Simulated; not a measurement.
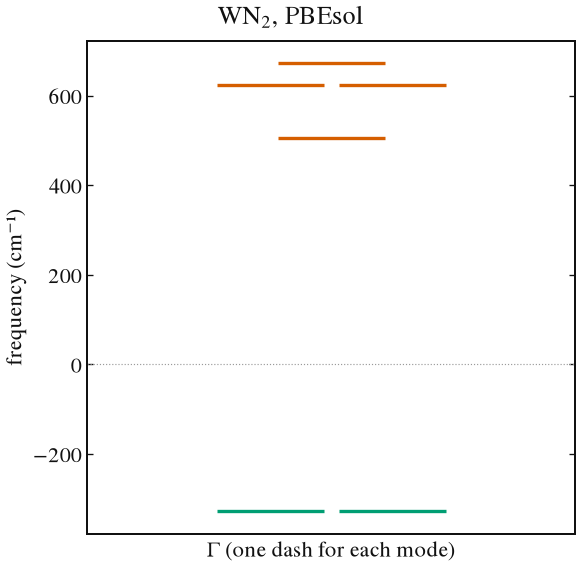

Plotted: zone-centre optical phonon frequencies (the three acoustic modes are left out) for WN₂, space group R-3m (No. 166). Imaginary frequencies are drawn as negative.

Starting cell:
```cif
data_structure
_symmetry_space_group_name_H-M 'P 1'
_symmetry_Int_Tables_number 1
_cell_length_a 5.4338
_cell_length_b 5.4338
_cell_length_c 5.4338
_cell_angle_alpha 31.958
_cell_angle_beta 31.958
_cell_angle_gamma 31.958
_cell_volume 39.93
loop_
_atom_site_label
_atom_site_type_symbol
_atom_site_fract_x
_atom_site_fract_y
_atom_site_fract_z
_atom_site_occupancy
W1 W 0.00000 0.00000 0.00000 1
N1 N 0.26622 0.26622 0.26622 1
N2 N 0.73378 0.73378 0.73378 1
```

Computed with an electronic-structure code: harmonic phonon frequencies at the zone centre with atoms at rest in the given cell, without the long-range term of polar modes, the three translations left out, imaginary frequencies are negative; plane waves with PAW datasets, Γ-centred k mesh. Level: PBEsol, no spin polarisation.

- wave cutoff: 420 eV
- k mesh: 12×12×12
- occupations: Gaussian
- smearing width: 0.01 eV
- pressure: 0 GPa
- phonon method: linear response

Question: Is the structure dynamically stable by these modes?

Answer: Two modes are imaginary, the softest at 327.9i cm⁻¹, so the structure is dynamically unstable.

Question: What is the highest frequency?

Answer: The highest mode lies at 673.2 cm⁻¹ (without the field of polar modes).

Caveats: a crossing between the sampled k points may be missed.

Timing: the PBEsol phonon run behind this took 3.4 min on one thread of Intel Xeon Platinum 8488C (Sapphire Rapids), with a peak memory of 1.2 GiB. Launch command: `dft run input.yaml --threads 1 --pin off --max-ram 3072MiB --backend cpu --events-out ev --progress --plain --runs-dir out`. The host was shared with other jobs. The program was a development build.
